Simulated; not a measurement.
## Electronic structure of SiO$_{2}$ in real space

Input

```
crystal:
  lattice:
    - [0.0, 4.71625711, 7.3627753715]
    - [2.3595806657, 0.0, 7.3627753715]
    - [2.3595806657, 4.71625711, 0.0]
  atoms:
    - { symbol: Si, position: [0.56323108, 0.56323108, 0.93676892] }
    - { symbol: Si, position: [0.31323108, 0.31323108, 0.68676892] }
    - { symbol: Si, position: [0.68676892, 0.68676892, 0.31323108] }
    - { symbol: Si, position: [0.93676892, 0.93676892, 0.56323108] }
    - { symbol: O, position: [0.625, 0.125, 0.625] }
    - { symbol: O, position: [0.625, 0.625, 0.125] }
    - { symbol: O, position: [0.625, 0.625, 0.625] }
    - { symbol: O, position: [0.125, 0.625, 0.625] }
    - { symbol: O, position: [0.1865604, 0.8134396, 0.1865604] }
    - { symbol: O, position: [0.8134396, 0.1865604, 0.8134396] }
    - { symbol: O, position: [0.4365604, 0.0634396, 0.4365604] }
    - { symbol: O, position: [0.0634396, 0.4365604, 0.0634396] }
basis:
  ecutwfc: 420
kpoints:
  mp_grid: { grid: [6, 6, 6] }
hamiltonian:
  xc: pbe
scf:
  occupations: { method: gaussian, width: 0.02 }
output:
  forces: true
  stress: true
  eigenvalues: true
  write_density: true
  write_potential: true
  elf: true
  volumetric_format: npy
relax:
  adjacent_minimum: "off"
  f_tol: 0.005
  max_steps: 80
  cell: { stress_tol: 0.05 }
```

Run with:

```sh
dft run input.yaml --threads 2 --pin off --max-ram 5120MiB --backend cpu --events-out ev --progress --plain --runs-dir out
```

Below, planes, directions and counts refer to the conventional cell (a = 4.76 Å, b = 9.52 Å, c = 14.86 Å, α = 90.00°, β = 90.00°, γ = 90.00°).

The fields are those of the run's last geometry, not of the input's.

Space group Fddd; a cell that goes back to a database of computed crystals (as listed there, or changed since), not necessarily the ambient phase.

Computed with DFT PBE, scalar-relativistic, plane waves, PAW.

The density is the valence pseudo-density of a PAW calculation; it isn't the true density close to the nuclei.

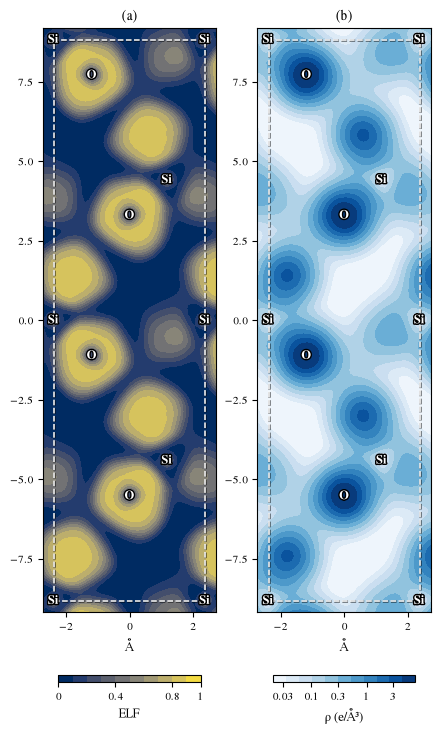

Figure 1. (a) ELF; (b) valence pseudo-density on the (011̄) plane of the conventional cell.

> Read the bonding off the picture.

The section cuts through Si and O sites. Atoms just off the plane (O, 0.5 Å away) can leave unmarked features too. Si–O (1.63 Å): the density is about 1.2 e/Å³ at the midpoint; the ELF peaks at about 0.85 between the atoms, as expected for a polar covalent bond. Between the atoms the lowest density in this plane is 0.008 e/Å³. The ELF also peaks beside O, away from the bonds: lone-pair regions.

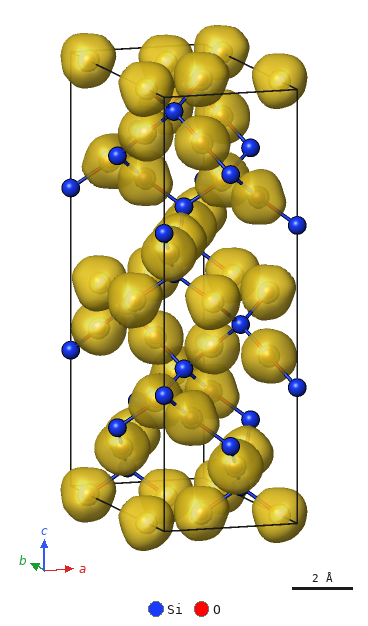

Figure 2. Isosurface of the electron localisation function at 0.7 (yellow), seen slightly off an axis. Core shells and regions of very low density are left out. Sticks mark near contacts.

> Identify the bonds, lone pairs and shells in this picture.

At this value the surface marks out 32 regions on O in which the atom's valence shell and bonds are merged, counted in one cell of 48 atoms. Any copies at cell faces, edges or corners count once.


Si–O (1.62 Å): the ELF peaks at about 0.85 between the atoms, as expected for a polar covalent bond.

> Metal or insulator at this level of theory?

It is gapped, with a Kohn–Sham gap of 5.6 eV at the computed k-points (the band edges may lie off the mesh, which would make the gap smaller).

Cost: a run of the PBE cell relaxation behind this (12 atoms in its input) took 99 s (wall time) on 2 threads of Arm Neoverse V1, with a peak memory of 0.62 GiB. The host was shared, so the time is rough. The program was a development build.
